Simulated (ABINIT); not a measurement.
## Geometry relaxation of KF (part 2 of 2)

Continued. System: KF (Fm-3m, 2 atoms in the cell). Method: Kohn-Sham DFT of a periodic cell, PBEsol, PseudoDojo NC SR PBEsol v0.4.1 standard, no spin polarisation (ABINIT 10.8.3); cutoff 1142.88 eV, 7×7×7 k-mesh, fermi-dirac of 0.05 eV. The structure derives from an entry of the Crystallography Open Database.

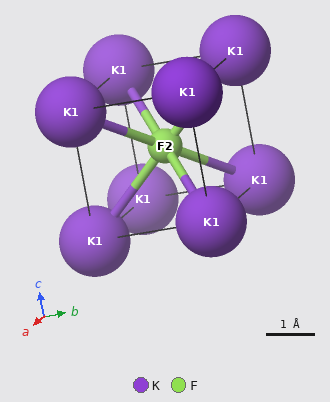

Fig. 1: The geometry at step 2 of the log (ball-and-stick view of the cell of the calculation, seen slightly off an axis; atoms are numbered from 1 in the order of the input).

**The program's output, continued**
```
     iter   Etot(hartree)      deltaE(h)  residm     vres2
 ETOT  1  -54.661558900424    -5.466E+01 2.720E-03 6.470E+01
 ETOT  2  -54.657839944466     3.719E-03 1.002E-04 7.782E+01
 ETOT  3  -54.669977129960    -1.214E-02 3.130E-04 1.531E+00
 ETOT  4  -54.670143028605    -1.659E-04 8.805E-06 6.374E-02
 ETOT  5  -54.670143713442    -6.848E-07 5.775E-06 8.558E-03
 ETOT  6  -54.670144869953    -1.157E-06 1.040E-06 7.350E-05
 ETOT  7  -54.670144874162    -4.208E-09 6.652E-07 1.320E-06
 ETOT  8  -54.670144874274    -1.121E-10 1.820E-07 2.416E-08
 ETOT  9  -54.670144874277    -3.581E-12 1.706E-07 4.641E-10
 ETOT 10  -54.670144874277     6.395E-14 8.204E-08 7.565E-13

 At SCF step   10       vres2   =  7.57E-13 < tolvrs=  1.00E-12 =>converged.

 Cartesian components of stress tensor (hartree/bohr^3)
  sigma(1 1)= -1.00258246E-06  sigma(3 2)=  0.00000000E+00
  sigma(2 2)= -1.00258246E-06  sigma(3 1)=  0.00000000E+00
  sigma(3 3)= -1.00258246E-06  sigma(2 1)=  0.00000000E+00

--- !ResultsGS
iteration_state: {dtset: 1, itime: 3, icycle: 1, }
comment   : Summary of ground state results
lattice_vectors:
- [  0.0000000,   5.0084661,   5.0084661, ]
- [  5.0084661,   0.0000000,   5.0084661, ]
- [  5.0084661,   5.0084661,   0.0000000, ]
lattice_lengths: [   7.08304,    7.08304,    7.08304, ]
lattice_angles: [ 60.000,  60.000,  60.000, ] # degrees, (23, 13, 12)
lattice_volume:   2.5127207E+02
convergence: {deltae:  6.395E-14, res2:  7.565E-13, residm:  8.204E-08, diffor: null, }
etotal    :  -5.46701449E+01
entropy   :   0.00000000E+00
fermie    :   1.72287463E-01
cartesian_stress_tensor: # hartree/bohr^3
- [ -1.00258246E-06,   0.00000000E+00,   0.00000000E+00, ]
- [  0.00000000E+00,  -1.00258246E-06,   0.00000000E+00, ]
- [  0.00000000E+00,   0.00000000E+00,  -1.00258246E-06, ]
pressure_GPa:   2.9497E-02
xred      :
- [  0.0000E+00,   0.0000E+00,   0.0000E+00,  K]
- [  5.0000E-01,   5.0000E-01,   5.0000E-01,  F]
cartesian_forces: # hartree/bohr
- [ -0.00000000E+00,  -0.00000000E+00,  -0.00000000E+00, ]
- [ -0.00000000E+00,  -0.00000000E+00,  -0.00000000E+00, ]
force_length_stats: {min:   0.00000000E+00, max:   0.00000000E+00, mean:   0.00000000E+00, }
...

 Integrated electronic density in atomic spheres:
 ------------------------------------------------
 Atom  Sphere_radius  Integrated_density
    1        2.00000          6.94062595
    2        2.00000          7.00472120

---OUTPUT-----------------------------------------------------------------------

 Cartesian coordinates (xcart) [bohr]
  0.00000000000000E+00  0.00000000000000E+00  0.00000000000000E+00
  5.00846613200082E+00  5.00846613200082E+00  5.00846613200082E+00
 Reduced coordinates (xred)
  0.00000000000000E+00  0.00000000000000E+00  0.00000000000000E+00
  5.00000000000000E-01  5.00000000000000E-01  5.00000000000000E-01
 Cartesian forces (fcart) [Ha/bohr]; max,rms= 0.00000E+00 0.00000E+00 (free atoms)
 -0.00000000000000E+00 -0.00000000000000E+00 -0.00000000000000E+00
 -0.00000000000000E+00 -0.00000000000000E+00 -0.00000000000000E+00
 Gradient of E wrt nuclear positions in reduced coordinates (gred)
  0.00000000000000E+00  0.00000000000000E+00  0.00000000000000E+00
  0.00000000000000E+00  0.00000000000000E+00  0.00000000000000E+00
 Scale of Primitive Cell (acell) [bohr]
  7.08304073056188E+00  7.08304073056188E+00  7.08304073056188E+00
 Real space primitive translations (rprimd) [bohr]
  0.00000000000000E+00  5.00846613200082E+00  5.00846613200082E+00
  5.00846613200083E+00  0.00000000000000E+00  5.00846613200083E+00
  5.00846613200082E+00  5.00846613200082E+00  0.00000000000000E+00
 Unitary Cell Volume (ucvol) [Bohr^3]=  2.51272071275482E+02
 Angles (23,13,12)= [degrees]
  6.00000000000000E+01  6.00000000000000E+01  6.00000000000000E+01
 Lengths [Bohr]
  7.08304073056188E+00  7.08304073056188E+00  7.08304073056188E+00
 Stress tensor in cartesian coordinates (strten) [Ha/bohr^3]
 -1.00258245518342E-06  0.00000000000000E+00  0.00000000000000E+00
  0.00000000000000E+00 -1.00258245518082E-06  0.00000000000000E+00
  0.00000000000000E+00  0.00000000000000E+00 -1.00258245518256E-06
 Total energy (etotal) [Ha]= -5.46701448742771E+01

 Difference of energy with previous step (new-old):
           Absolute (Ha)=-6.17533E-05
           Relative     =-1.12956E-06

--- Iteration: ( 4/50) Internal Cycle: (1/1)
--------------------------------------------------------------------------------

---SELF-CONSISTENT-FIELD CONVERGENCE--------------------------------------------

--- !BeginCycle
iteration_state: {dtset: 1, itime: 4, icycle: 1, }
solver: {iscf: 7, nstep: 80, nline: 4, wfoptalg: 0, }
tolerances: {tolvrs: 1.00E-12, }
...

     iter   Etot(hartree)      deltaE(h)  residm     vres2
 ETOT  1  -54.670128480807    -5.467E+01 2.227E-07 1.214E-01
 ETOT  2  -54.670121750036     6.731E-06 2.058E-07 1.488E-01
 ETOT  3  -54.670144824517    -2.307E-05 6.364E-07 1.702E-03
 ETOT  4  -54.670144985274    -1.608E-07 3.592E-08 1.041E-04
 ETOT  5  -54.670144987903    -2.629E-09 1.568E-08 6.094E-06
 ETOT  6  -54.670144988784    -8.803E-10 1.827E-08 6.736E-08
 ETOT  7  -54.670144988785    -9.024E-13 1.795E-08 3.351E-10
 ETOT  8  -54.670144988789    -4.000E-12 1.416E-08 8.844E-12
 ETOT  9  -54.670144988786     2.181E-12 1.865E-08 8.589E-14

 At SCF step    9       vres2   =  8.59E-14 < tolvrs=  1.00E-12 =>converged.

 Cartesian components of stress tensor (hartree/bohr^3)
  sigma(1 1)=  3.05764874E-08  sigma(3 2)=  0.00000000E+00
  sigma(2 2)=  3.05764874E-08  sigma(3 1)=  0.00000000E+00
  sigma(3 3)=  3.05764874E-08  sigma(2 1)=  0.00000000E+00

--- !ResultsGS
iteration_state: {dtset: 1, itime: 4, icycle: 1, }
comment   : Summary of ground state results
lattice_vectors:
- [  0.0000000,   5.0099956,   5.0099956, ]
- [  5.0099956,   0.0000000,   5.0099956, ]
- [  5.0099956,   5.0099956,   0.0000000, ]
lattice_lengths: [   7.08520,    7.08520,    7.08520, ]
lattice_angles: [ 60.000,  60.000,  60.000, ] # degrees, (23, 13, 12)
lattice_volume:   2.5150234E+02
convergence: {deltae:  2.181E-12, res2:  8.589E-14, residm:  1.865E-08, diffor: null, }
etotal    :  -5.46701450E+01
entropy   :   0.00000000E+00
fermie    :   1.71932239E-01
cartesian_stress_tensor: # hartree/bohr^3
- [  3.05764874E-08,   0.00000000E+00,   0.00000000E+00, ]
- [  0.00000000E+00,   3.05764874E-08,   0.00000000E+00, ]
- [  0.00000000E+00,   0.00000000E+00,   3.05764874E-08, ]
pressure_GPa:  -8.9959E-04
xred      :
- [  0.0000E+00,   0.0000E+00,   0.0000E+00,  K]
- [  5.0000E-01,   5.0000E-01,   5.0000E-01,  F]
cartesian_forces: # hartree/bohr
- [ -0.00000000E+00,  -0.00000000E+00,  -0.00000000E+00, ]
- [ -0.00000000E+00,  -0.00000000E+00,  -0.00000000E+00, ]
force_length_stats: {min:   0.00000000E+00, max:   0.00000000E+00, mean:   0.00000000E+00, }
...

 Integrated electronic density in atomic spheres:
 ------------------------------------------------
 Atom  Sphere_radius  Integrated_density
    1        2.00000          6.94195176
    2        2.00000          7.00540735

---OUTPUT-----------------------------------------------------------------------

 Cartesian coordinates (xcart) [bohr]
  0.00000000000000E+00  0.00000000000000E+00  0.00000000000000E+00
  5.00999557994649E+00  5.00999557994649E+00  5.00999557994649E+00
 Reduced coordinates (xred)
  0.00000000000000E+00  0.00000000000000E+00  0.00000000000000E+00
  5.00000000000000E-01  5.00000000000000E-01  5.00000000000000E-01
 Cartesian forces (fcart) [Ha/bohr]; max,rms= 0.00000E+00 0.00000E+00 (free atoms)
 -0.00000000000000E+00 -0.00000000000000E+00 -0.00000000000000E+00
 -0.00000000000000E+00 -0.00000000000000E+00 -0.00000000000000E+00
 Gradient of E wrt nuclear positions in reduced coordinates (gred)
  0.00000000000000E+00  0.00000000000000E+00  0.00000000000000E+00
  0.00000000000000E+00  0.00000000000000E+00  0.00000000000000E+00
 Scale of Primitive Cell (acell) [bohr]
  7.08520369658958E+00  7.08520369658958E+00  7.08520369658958E+00
 Real space primitive translations (rprimd) [bohr]
  0.00000000000000E+00  5.00999557994649E+00  5.00999557994649E+00
  5.00999557994649E+00  0.00000000000000E+00  5.00999557994649E+00
  5.00999557994649E+00  5.00999557994649E+00  0.00000000000000E+00
 Unitary Cell Volume (ucvol) [Bohr^3]=  2.51502336337876E+02
 Angles (23,13,12)= [degrees]
  6.00000000000000E+01  6.00000000000000E+01  6.00000000000000E+01
 Lengths [Bohr]
  7.08520369658958E+00  7.08520369658958E+00  7.08520369658958E+00
 Stress tensor in cartesian coordinates (strten) [Ha/bohr^3]
  3.05764874370361E-08  0.00000000000000E+00  0.00000000000000E+00
  0.00000000000000E+00  3.05764874357350E-08  0.00000000000000E+00
  0.00000000000000E+00  0.00000000000000E+00  3.05764874370361E-08
 Total energy (etotal) [Ha]= -5.46701449887863E+01

 Difference of energy with previous step (new-old):
           Absolute (Ha)=-1.14509E-07
           Relative     =-2.09455E-09

 At Broyd/MD step   4, gradients are converged :
  max grad (force/stress) = 3.0576E-06 < tolmxf= 2.0000E-05 ha/bohr (free atoms)

================================================================================

 ----iterations are completed or convergence reached----

 Mean square residual over all n,k,spin=   10.470E-11; max=  18.655E-09
 reduced coordinates (array xred) for    2 atoms
       0.000000000000      0.000000000000      0.000000000000
       0.500000000000      0.500000000000      0.500000000000
 rms dE/dt=  0.0000E+00; max dE/dt=  0.0000E+00; dE/dt below (all hartree)
    1       0.000000000000      0.000000000000      0.000000000000
    2       0.000000000000      0.000000000000      0.000000000000

 cartesian coordinates (angstrom) at end:
    1      0.00000000000000     0.00000000000000     0.00000000000000
    2      2.65117548583385     2.65117548583385     2.65117548583385

 cartesian forces (hartree/bohr) at end:
    1     -0.00000000000000    -0.00000000000000    -0.00000000000000
    2     -0.00000000000000    -0.00000000000000    -0.00000000000000
 frms,max,avg= 0.0000000E+00 0.0000000E+00   0.000E+00  0.000E+00  0.000E+00 h/b

 cartesian forces (eV/Angstrom) at end:
    1     -0.00000000000000    -0.00000000000000    -0.00000000000000
    2     -0.00000000000000    -0.00000000000000    -0.00000000000000
 frms,max,avg= 0.0000000E+00 0.0000000E+00   0.000E+00  0.000E+00  0.000E+00 e/A
 length scales=  7.085203696590  7.085203696590  7.085203696590 bohr
              =  3.749328328297  3.749328328297  3.749328328297 angstroms
 Fermi (or HOMO) energy (hartree) =   0.17193   Average Vxc (hartree)=  -0.32411
 Eigenvalues (hartree) for nkpt=  20  k points:
 kpt#   1, nband= 12, wtk=  0.00292, kpt=  0.0000  0.0000  0.0000 (reduced coord)
  -0.94498   -0.67323   -0.33104   -0.33104   -0.33104    0.00616    0.00616    0.00616
   0.23328    0.39982    0.39982    0.39982
      occupation numbers for kpt#   1
   2.00000    2.00000    2.00000    2.00000    2.00000    2.00000    2.00000    2.00000
   0.00000    0.00000    0.00000    0.00000
 prteigrs : prtvol=0 or 1, do not print more k-points.

--- !EnergyTerms
iteration_state     : {dtset: 1, itime: 4, icycle: 1, }
comment             : Components of total free energy in Hartree
kinetic             :  2.64525613454913E+01
hartree             :  1.39153161308080E+01
xc                  : -1.18142064046260E+01
Ewald energy        : -3.65937654746097E+01
psp_core            :  8.41235245581599E-01
local_psp           : -4.91152190457450E+01
non_local_psp       :  1.64393321431357E+00
internal            : -5.46701449887863E+01
'-kT*entropy'       :  1.25327346604707E-15
total_energy        : -5.46701449887863E+01
total_energy_eV     : -1.48765043141365E+03
band_energy         : -5.29311524061631E+00
...

 Cartesian components of stress tensor (hartree/bohr^3)
  sigma(1 1)=  3.05764874E-08  sigma(3 2)=  0.00000000E+00
  sigma(2 2)=  3.05764874E-08  sigma(3 1)=  0.00000000E+00
  sigma(3 3)=  3.05764874E-08  sigma(2 1)=  0.00000000E+00

-Cartesian components of stress tensor (GPa)         [Pressure= -8.9959E-04 GPa]
- sigma(1 1)=  8.99591319E-04  sigma(3 2)=  0.00000000E+00
- sigma(2 2)=  8.99591319E-04  sigma(3 1)=  0.00000000E+00
- sigma(3 3)=  8.99591319E-04  sigma(2 1)=  0.00000000E+00

== END DATASET(S) ==============================================================
================================================================================

 -outvars: echo values of variables after computation  --------
            acell      7.0852036966E+00  7.0852036966E+00  7.0852036966E+00 Bohr
           etotal     -5.4670144989E+01
            fcart     -0.0000000000E+00 -0.0000000000E+00 -0.0000000000E+00
                      -0.0000000000E+00 -0.0000000000E+00 -0.0000000000E+00
            rprim      0.0000000000E+00  7.0710678119E-01  7.0710678119E-01
                       7.0710678119E-01  0.0000000000E+00  7.0710678119E-01
                       7.0710678119E-01  7.0710678119E-01  0.0000000000E+00
           strten      3.0576487437E-08  3.0576487436E-08  3.0576487437E-08
                       0.0000000000E+00  0.0000000000E+00  0.0000000000E+00
           xangst      0.0000000000E+00  0.0000000000E+00  0.0000000000E+00
                       2.6511754858E+00  2.6511754858E+00  2.6511754858E+00
             xred      0.0000000000E+00  0.0000000000E+00  0.0000000000E+00
                       5.0000000000E-01  5.0000000000E-01  5.0000000000E-01
 Calculation completed.
```

**Trajectory as extended XYZ (Å, eV, eV/Å), 4 frames, from step=0 to step=3**
```
2
Lattice="0.0000 2.6719 2.6719 2.6719 0.0000 2.6719 2.6719 2.6719 0.0000" Properties=species:S:1:pos:R:3:forces:R:3 step=0 energy=-1487.64837
K     0.0000    0.0000    0.0000    0.0000   0.0000   0.0000
F     2.6719    2.6719    2.6719    0.0000   0.0000   0.0000
2
Lattice="0.0000 2.6699 2.6699 2.6699 0.0000 2.6699 2.6699 2.6699 0.0000" Properties=species:S:1:pos:R:3:forces:R:3 step=1 energy=-1487.64875
K     0.0000    0.0000    0.0000    0.0000   0.0000   0.0000
F     2.6699    2.6699    2.6699    0.0000   0.0000   0.0000
2
Lattice="0.0000 2.6504 2.6504 2.6504 0.0000 2.6504 2.6504 2.6504 0.0000" Properties=species:S:1:pos:R:3:forces:R:3 step=2 energy=-1487.65043
K     0.0000    0.0000    0.0000    0.0000   0.0000   0.0000
F     2.6504    2.6504    2.6504    0.0000   0.0000   0.0000
2
Lattice="0.0000 2.6512 2.6512 2.6512 0.0000 2.6512 2.6512 2.6512 0.0000" Properties=species:S:1:pos:R:3:forces:R:3 step=3 energy=-1487.65043
K     0.0000    0.0000    0.0000    0.0000   0.0000   0.0000
F     2.6512    2.6512    2.6512    0.0000   0.0000   0.0000
```

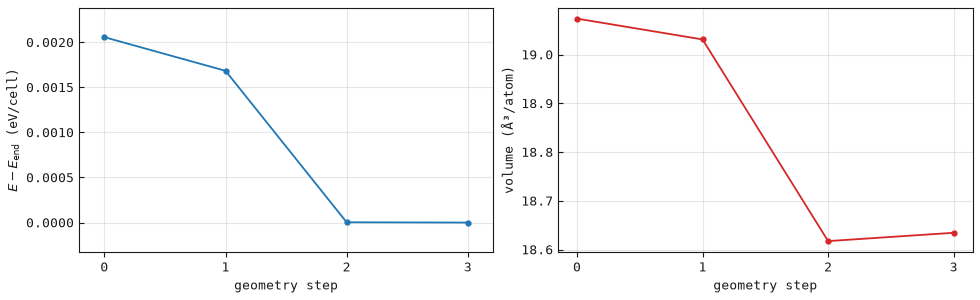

Fig. 2: Progress of the relaxation, step by step (steps are counted from 0).

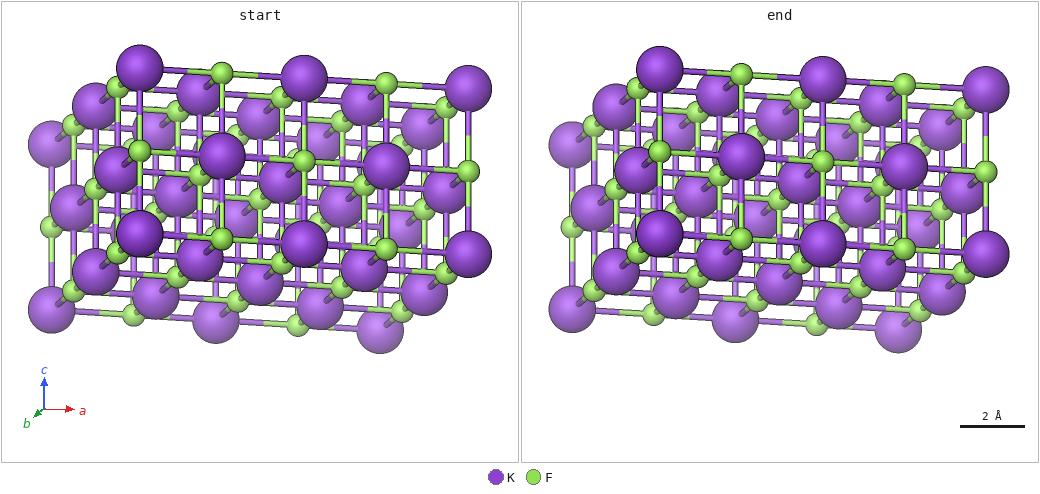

Fig. 3: Before (left) and after (right) the relaxation, at one scale (ball-and-stick view of the cell 4 times as large as that of the calculation, set on its symmetry axes, repeated 2 × 2 × 1, seen at an oblique angle). After 3 geometry steps the energy has fallen by 2.1 meV per cell of the calculation. All forces vanish by symmetry, so only the cell relaxes. The atoms keep their places relative to the cell (all moves are under 0.005 Å). The drawn cell changes as follows: a = b = c 5.344 → 5.302 Å (−0.8 %); the volume changes by −2.3 %. Among the contacts that change: K1–F2 2.672 → 2.651 Å. The space group stays Fm-3m (No. 225). (Atoms are counted from 1 in the order of the input.)

The run was set up as follows.

**Input**
```
pp_dirpath "./"
pseudos "K.upf, F.upf"

acell 3*1.0
rprim
     0.0000000000     5.0490647461     5.0490647461
     5.0490647461     0.0000000000     5.0490647461
     5.0490647461     5.0490647461     0.0000000000
ntypat 2
znucl 19 9
natom 2
typat 1 2
chkprim 0
chksymtnons 0
tolsym 1.0e-6
xred
            0.0            0.0            0.0
            1/2            1/2            1/2

ecut 1142.878222 eV
ecutsm 0.5

kptopt 1
ngkpt 7 7 7
nshiftk 1
shiftk 0.0 0.0 0.0

ixc -116133

nband 12
occopt 3
tsmear 0.00183747

nstep 80
tolvrs 1.0e-12

iomode 3
prteig 0
prtebands 0
prtwf 0
prtden 0

ionmov 2
optcell 2
ntime 50
tolmxf 2.0e-5
dilatmx 1.08
```

Command:
```bash
abinit run.abi > log 2>&1
```

**Results in brief**

```tsv
quantity	value
outcome	converged
space group (tolerance 0.01 Å)	Fm-3m (225)
electrons treated	16
free energy	−1487.6504 eV
Fermi energy	4.679 eV
gap on the k-point mesh	6.18 eV
pressure	0.00 GPa
final volume	37.27 Å³
largest force (length of the vector) at the end	under 0.001 eV/Å
final cell	a = 3.749 Å, b = 3.749 Å, c = 3.749 Å, α = 60.00°, β = 60.00°, γ = 60.00°
hardware	1 thread of Arm Neoverse V1, 24 GiB of memory available, shared host
wall time	2.2 min
peak memory	0.11 GiB
```
